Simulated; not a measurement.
# ScAs: what the fields show

The calculation's input:

```
crystal:
  lattice:
    - [0.0, 2.7435, 2.7435]
    - [2.7435, 0.0, 2.7435]
    - [2.7435, 2.7435, 0.0]
  atoms:
    - { symbol: Sc, position: [0.0, 0.0, 0.0] }
    - { symbol: As, position: [0.5, 0.5, 0.5] }
basis:
  ecutwfc: 420
kpoints:
  mp_grid: { grid: [14, 14, 14] }
hamiltonian:
  xc: pbesol
scf:
  occupations: { method: gaussian, width: 0.1 }
output:
  forces: true
  stress: true
  eigenvalues: true
  write_density: true
  write_potential: true
  elf: true
  volumetric_format: npy
relax:
  adjacent_minimum: "off"
  f_tol: 0.005
  max_steps: 80
  cell: { stress_tol: 0.05 }
```

Run with:

```sh
dft run input.yaml --threads 2 --pin off --max-ram 6144MiB --backend cpu --events-out ev --progress --plain --runs-dir out
```

Below, planes, directions and counts refer to the conventional cell (a = 5.41 Å, b = 5.41 Å, c = 5.41 Å, α = 90.00°, β = 90.00°, γ = 90.00°).

The fields are those of the relaxed geometry.

Space group Fm-3m.

Level of theory: DFT PBEsol, scalar-relativistic, plane waves, PAW.

Core electrons are frozen (PAW), and the valence fields are smoothed inside the atomic spheres.

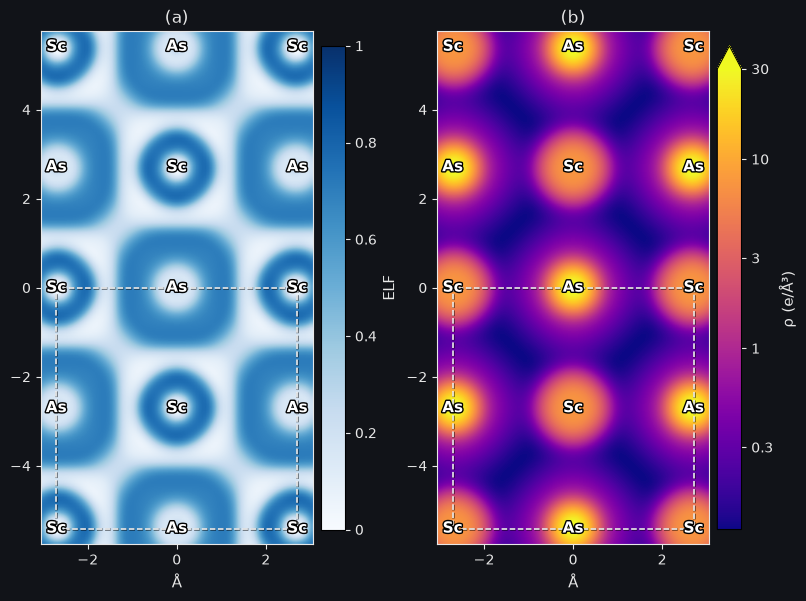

Figure 1. (a) ELF; (b) valence pseudo-density on the (001) plane of the conventional cell.

Q: Interpret the plot.

A: The section cuts through Sc and As sites. Sc–As (2.71 Å): the density is about 0.29 e/Å³ at the midpoint; the ELF is about 0.45 at the midpoint. Between the atoms the lowest density in this plane is 0.11 e/Å³. The features right at Sc lie inside the PAW spheres, where the map follows smoothed inner orbitals and isn't to be read closely.

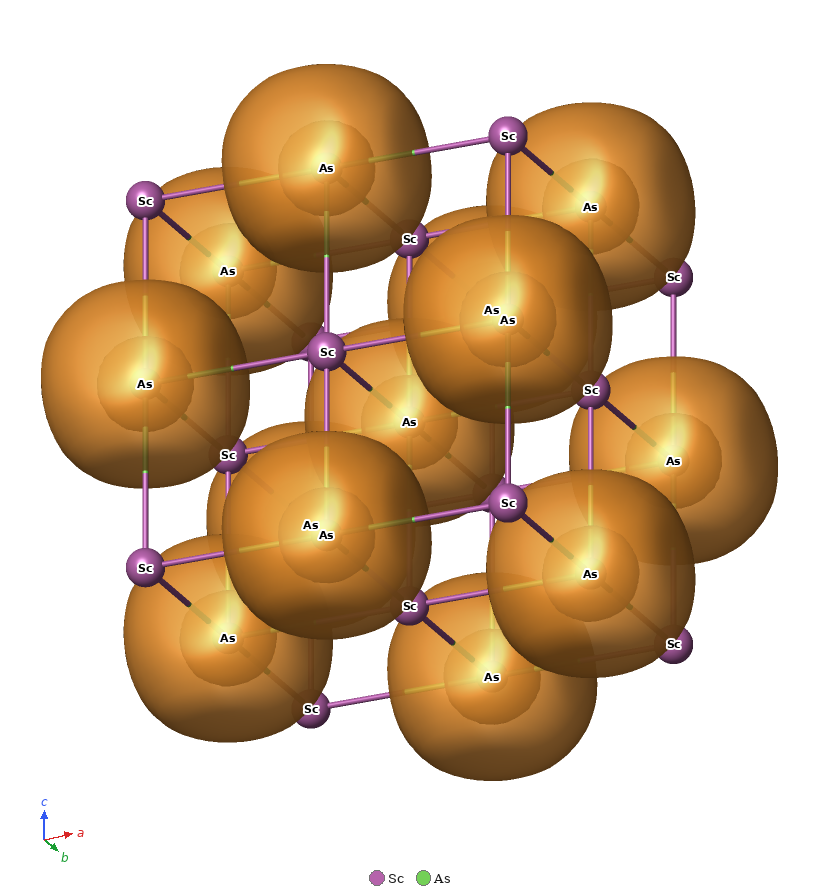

Figure 2. Isosurface of the ELF at 0.55 (orange), seen at an oblique angle. Only the valence region is drawn (cores and ρ < 0.01 e/Å³ removed). Sticks mark near contacts.

Q: Where are the electrons localised?

A: At this value the surface marks out four regions wrapped around As (the valence shell of each), counted in one cell of 8 atoms. Regions shared between cells count once.

Q: Does the calculation give a band gap?

A: It has no gap at the Fermi level in this calculation.
